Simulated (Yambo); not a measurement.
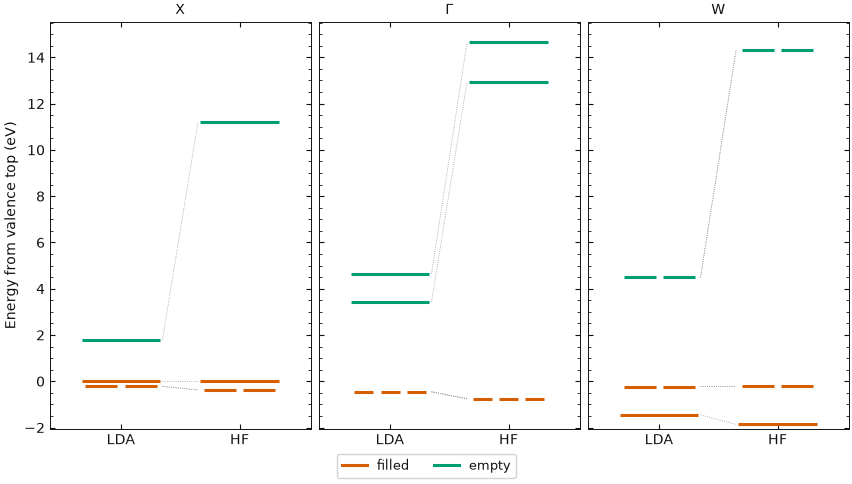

Levels at X, Γ and W in LDA and in HF, each set counted from its own valence top. Only the states that were corrected are drawn, so degenerate partners can be missing.

System: rocksalt BaO, space group Fm-3m, 2 atoms in the primitive cell; cubic a = 5.500 Å. Starting point: LDA, PseudoDojo 0.4.1 SR LDA standard, no spin polarisation, no spin-orbit coupling, 4×4×4 k mesh, 1143 eV cutoff, fixed occupations (Yambo 5.3.0). Many-body step: HF with cutoff of exchange and Vxc 84 Ry.

**What does HF do to the gap?**

Over the k points that were corrected, the smallest gap goes from 1.80 eV in LDA (direct at X) to 11.22 eV in HF (direct at X), a change of +9.42 eV (+523 %).

**Is the correction a rigid shift of the empty levels?**

Counted from the valence top, the lowest empty level moves by +9.42 eV at X, +9.53 eV at Γ and +9.83 eV at W; over the 8 points that were corrected the shifts run from +9.42 to +9.83 eV: a spread of 0.41 eV on a mean of 9.61 eV, so one scissor shift describes this level well. Only two empty levels a point were corrected, so a higher one could drop under them. The top filled level also moves against the valence top, by −0.41 eV at L.

```csv
k point,LDA direct gap (eV),HF direct gap (eV)
X,1.80,11.22
Γ,3.88,13.71
W,4.72,14.54
```

Hartree-Fock has no screening and overstates gaps by far. The k mesh is coarse (spacing up to 0.49 Å⁻¹), so the values aren't converged. This release of the barium file is off. Spin-orbit coupling is left out, which matters for Ba.

The Yambo run behind this (2 atoms in its input) took 5 s (wall time) on one thread of Intel Xeon Platinum 8259CL (Skylake/Cascade Lake). The host was shared, so the time is rough. The ground-state run before it isn't counted.
